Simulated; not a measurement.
# A series of single points on Ta2N

System: Ta2N (P3m1, 3 atoms in the cell).
Method: DFT PBE, scalar-relativistic, plane waves, PAW, no spin polarisation.

The 5 runs differ only in the geometry, by a shift of atoms along one path in a fixed cell. The shift s is measured from run 3: Ta1 moves along the Cartesian direction (0.71, 0.71, 0.00). The structure derives from a Materials Project entry.

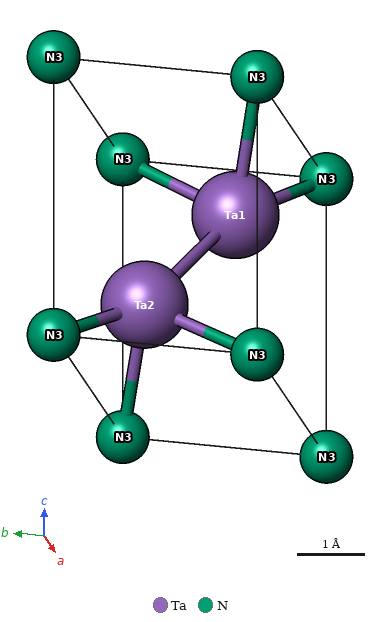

Figure 1. The structure of run 3 (ball-and-stick view of the cell of the calculation, seen at an oblique angle; atoms are numbered from 1 in the order of the input). An atom can appear more than once, as a periodic image.

## Input of run 3
```yaml
crystal:
  lattice:
    - [3.1011400595, 0.0, 0.0]
    - [-1.5505700297, 2.6856660722, 0.0]
    - [0.0, 0.0, 4.8818900388]
  atoms:
    - { symbol: Ta, position: [0.6666666667, 0.3333333333, 0.7244211628] }
    - { symbol: Ta, position: [0.3333333333, 0.6666666667, 0.2550949674] }
    - { symbol: "N", position: [0.0, 0.0, 0.0] }
basis:
  ecutwfc: 420
kpoints:
  mp_grid: { grid: [18, 18, 10] }
hamiltonian:
  xc: pbe
scf:
  occupations: { method: gaussian, width: 0.15 }
output:
  forces: true
  stress: true
  eigenvalues: true
```

Command:
```bash
dft run input.yaml --threads 2 --pin off --max-ram 5120MiB --backend cpu --events-out ev --progress --plain --runs-dir out
```

Lattice vectors (Å) and fractional positions of run 3:
```
   3.101140    0.000000    0.000000
  -1.550570    2.685666    0.000000
   0.000000    0.000000    4.881890
Ta  0.666667  0.333333  0.724421
Ta  0.333333  0.666667  0.255095
N   0.000000  0.000000  0.000000
```

Run 4 differs from it as follows:
```diff
-    - { symbol: Ta, position: [0.6666666667, 0.3333333333, 0.7244211628] }
+    - { symbol: Ta, position: [0.7026326356, 0.35966225, 0.7244211628] }
```

## Results, with one run withheld

| run | shift s of Ta1 (Å) | free energy per atom, from the lowest run given (meV) | pressure (GPa) | force along the path (eV/Å) |
| --- | --- | --- | --- | --- |
| 1 | −0.2000 | 35.23 | 0.98 | 1.145 |
| 2 | −0.1000 | 8.16 | −0.58 | 0.504 |
| 3 | 0.0000 | 0.00 | −1.09 | 0.000 |
| 4 | 0.1000 | ? | ? | ? |
| 5 | 0.2000 | 30.12 | 0.77 | −0.926 |

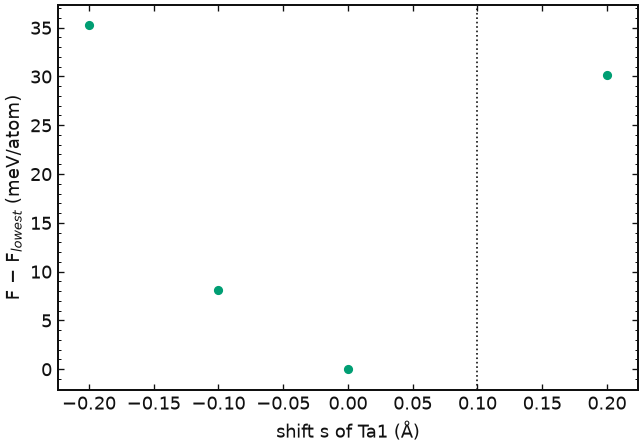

Figure 2. Free energy per atom of the runs given; the dotted line marks run 4.

Fit the runs given and predict run 4.

A quadratic polynomial in the coordinate, fitted to the 4 runs given, misses them by at most 0.75 meV per atom. With x = s + 0.0250, it reads F = 0.25257 − 53.268 x + 828.57 x² (meV per atom). At run 4 it gives 6.54 meV per atom, and the run itself gives 7.47. The slope of the fit gives a force −dF/ds of −0.462 eV/Å along the path (summed over the atoms that move), and the printed forces give −0.445 eV/Å. The fit has its minimum at s = 0.0071 Å. The fit misses that run by 0.93 meV per atom.

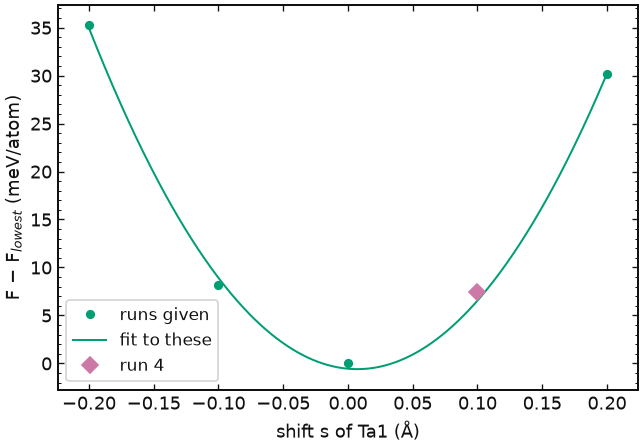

Figure 3. The fit and the withheld run.

## Output, shortened to warnings, some set-up lines, iterations and results (run 4)
```
Basis set: ecut = 420 eV, 773 PW (Γ), exchange–correlation on 48×48×72 points (8 copies of the dense FFT grid, shifted against one another)
Symmetry: 1 space group operations
k-points: 1624 of 3240 (time reversal used)
Initial density: superposition of atomic densities (neutral atoms: chi_scale 0, normalization atom), corrected by the library's trained network
[...]
SCF iter   1: F=—  HF=-20250.815760 eV  |F-HF|=—  |Δ(HF+E_count)|=         —  Δρ=5.31e-3  dr2=8.80e-3  ethr=1.77e-3  ⟨swp⟩=5.0  Hψ=141959  notcnv=0
SCF iter   2: F=—  HF=-20250.814801 eV  |F-HF|=—  |Δ(HF+E_count)|=   9.59e-4  Δρ=3.25e-3  dr2=3.71e-3  ethr=2.84e-5  ⟨swp⟩=1.0  Hψ=45680  notcnv=0
SCF iter   3: F=—  HF=-20250.814412 eV  |F-HF|=—  |Δ(HF+E_count)|=   3.89e-4  Δρ=5.78e-4  dr2=1.62e-4  ethr=1.20e-5  ⟨swp⟩=2.4  Hψ=44057  notcnv=0
SCF iter   4: F=—  HF=-20250.814382 eV  |F-HF|=—  |Δ(HF+E_count)|=   2.94e-5  Δρ=1.90e-4  dr2=2.24e-5  ethr=5.21e-7  ⟨swp⟩=2.0  Hψ=43678  notcnv=0
SCF iter   5: F=—  HF=-20250.814389 eV  |F-HF|=—  |Δ(HF+E_count)|=   6.85e-6  Δρ=8.30e-5  dr2=2.15e-6  ethr=7.23e-8  ⟨swp⟩=2.0  Hψ=44097  notcnv=0
SCF iter   6: F=—  HF=-20250.814389 eV  |F-HF|=—  |Δ(HF+E_count)|=   3.74e-7  Δρ=2.09e-5  dr2=1.77e-7  ethr=6.95e-9  ⟨swp⟩=2.0  Hψ=43734  notcnv=0
SCF iter   7: F=-20250.814389 eV  HF=-20250.814389 eV  |F-HF|=2.55e-9  |Δ(HF+E_count)|=   6.90e-9  Δρ=4.91e-6  dr2=9.16e-9  ethr=3.23e-10  ⟨swp⟩=4.9  Hψ=107353  notcnv=0
SCF 1 converged in 7 iterations: F = -20250.814389 eV  dr2 = 9.16e-9
SCF converged after 7 iterations
Free energy (F): -20250.814389 eV
Harris-Foulkes:  -20250.814389 eV  (|F-HF|=2.55e-9)
Internal energy: -20250.799404 eV  (E = F + TS)
E sigma→0 (E₀):  -20250.806896 eV
Entropy (-TS):   -0.014985 eV (-4.995 meV/atom)
Fermi energy:    19.691177 eV
--- Per-component energies (eV) ---
  E_band       = -175.026555
  E_kinetic    = 863.541273
  E_local      = -1208.646938  (includes V_loc(G=0)·N_el)
  E_nonlocal   = 73.536088
  E_hartree    = 413.738147
  E_xc         = -497.970220
  E_vxc        = -485.815553  (∫ρ·V_xc dr)
  E_paw        = -16920.429783  (= ΣΔE_a)
  E_vpaw       = -245.118327  (= ΣTr[D̂ρ^β])
  E_aug_tail   = 0.000379  (compensation charges beyond the density's cutoff)
  E_ewald      = -2974.568350
  E_smearing   = -0.014985  (= −TS)
  E_closure    = 0.000000  (closes the sum)
  Σ components = -20250.814389   (vs F -20250.814389, Δ=0.00e0)
--- Forces (eV/Å), atoms counted from 1 ---
  atom   1  Ta    -0.29178715    -0.33683983     1.61161798
  atom   2  Ta     0.01236486    -0.00027437    -0.96886728
  atom   3  N      0.27942123     0.33711279    -0.64278181
  max |Σ_I F_I| component: 3.11e-5 eV/Å
--- Stress (GPa, compression-positive) ---
       -1.500418       0.496906       0.253699
        0.496906      -1.995573       0.621003
        0.253699       0.621003       1.678259
  P = ⅓ Tr σ = -0.6059 GPa (-6.059 kbar)
```

Notes: Spin–orbit coupling is left out, which matters for Ta. The cell holds an odd number of electrons but the run has no spin polarisation.

Run times: 5 timed runs behind this (PBE single point; inputs of 3 atoms) took 3.2 to 19 s of wall time each (median 16 s), on 2 threads of AMD EPYC 9R45 (Zen 5). The hosts were shared, so the times are rough. The program was a development build.
